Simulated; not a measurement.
System: Ru, space group P6_3/mmc (No. 194).

The given structure:
```yaml
crystal:
  lattice:
    - [2.70580, 0.00000, 0.00000]
    - [-1.35290, 2.34329, 0.00000]
    - [0.00000, 0.00000, 4.28190]
  atoms:
    - { symbol: Ru, position: [0.33333, 0.66667, 0.25000] }
    - { symbol: Ru, position: [0.66667, 0.33333, 0.75000] }
```

Calculation: one atom of a crystal moved over a plane, all else fixed, by plane-wave density functional theory with PAW datasets, free energies less that of the undisturbed cell. Level: PBEsol, no spin polarisation.

- wave cutoff: 420 eV
- k mesh: 24×24×12
- occupations: Gaussian
- smearing width: 0.15 eV
- k shift: (0, 0, 0) (mesh steps)
- start: as given
- moved atom: 1
- direction 1: (1, 0, 0) (Cartesian unit vector)
- direction 2: (0, 1, 0) (Cartesian unit vector)

Describe the result: the map of the energy change over displacement d2 and displacement d1. The grid: displacement d2 −0.45, 0, 0.45 Å; displacement d1 −0.45, 0, 0.45 Å.

At the origin the energy is lower than all eight neighbouring grid points, so a minimum lies at or close to the given structure. The energy change is least, 0.00 eV/cell, at displacement d2 of 0 Å and displacement d1 of 0 Å, and largest, 1.12 eV/cell, at displacement d2 of 0.45 Å and displacement d1 of −0.45 Å (and at equivalent points).

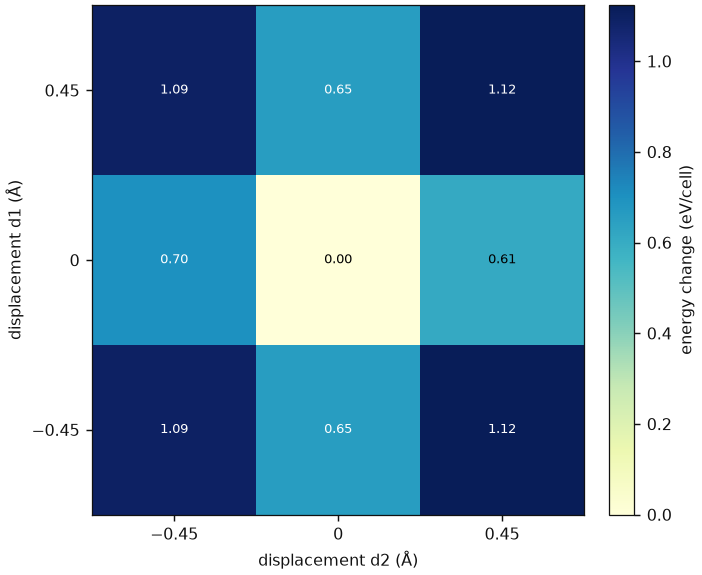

Keep in mind: reference crystal is not relaxed.

Time and hardware: 9 of the runs behind this (PBEsol single point; inputs of 2 atoms) needed 8.4 s to 2.6 min of wall time each (median 1.7 min), on one thread of Arm Neoverse V2 or Intel Xeon at 2.5 GHz (Skylake/Cascade Lake). Launch command: `dft run input.yaml --threads 1 --pin off --max-ram 2560MiB --backend cpu --events-out ev --progress --plain --runs-dir out`. The hosts were shared with other jobs. The program was a development build.
